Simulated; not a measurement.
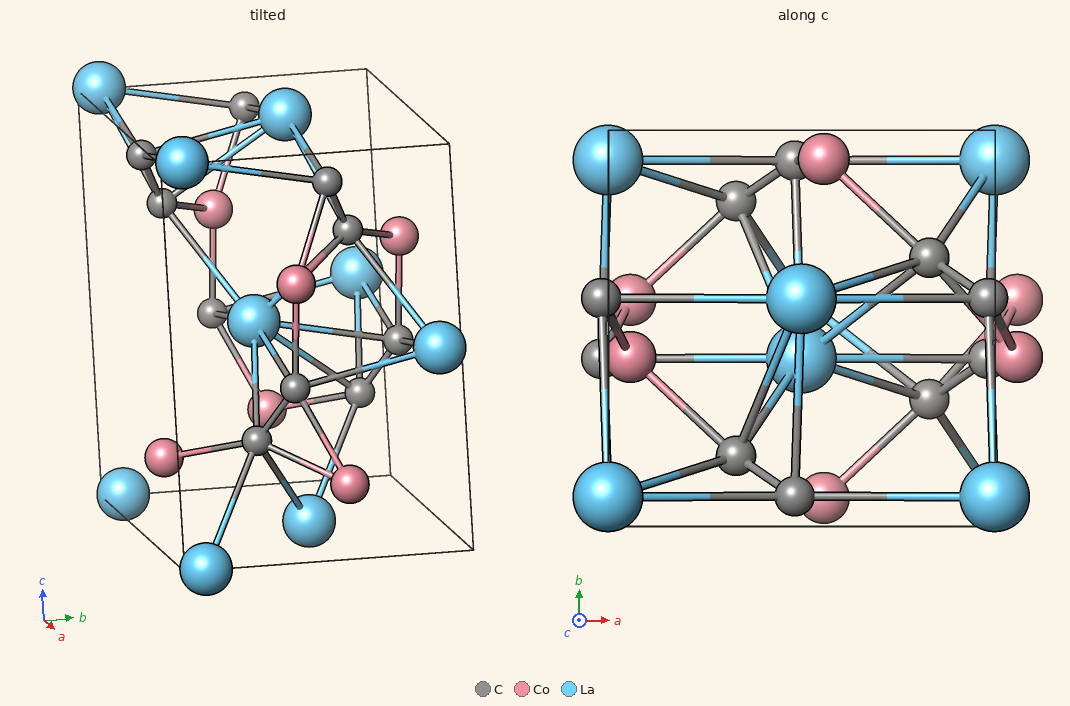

Ball-and-stick drawing of the structure, looking slightly off an axis and along the c axis. The box is the conventional unit cell; atoms on or close to its faces, edges and corners are drawn wherever they repeat.

Q: What is the chemical formula?

A: LaCoC2. The cell holds 4 La, 4 Co, 8 C, counting shared atoms by their share.

Q: State the lattice type.

A: Base-centred monoclinic.

Q: Determine the space group.

A: Cc (No. 9), with C on 4a, C on 4a, Co on 4a and La on 4a.

Q: Is the bonded network molecular, chain-like, layered or three-dimensional?

A: The bonds build a three-dimensional framework.

Provenance: a structure listed in the Materials Project. Earlier steps of the study, as a rule a relaxation of our own, may have changed the cell and positions, so they can lie some per cent off the listed ones. It was run through an electronic-structure code as a DFT input.

At this level of theory the run's own cell isn't at rest (stretched, at -5 GPa), so its distances can differ from those at equilibrium, the more so the softer the solid.

The PBEsol single point behind this (8 atoms in its input) took 7.4 s (wall time) on 8 threads of Intel Xeon 6975P-C (Granite Rapids), with a peak memory of 0.79 GiB. The host was shared, so the time is rough. The program was a development build.
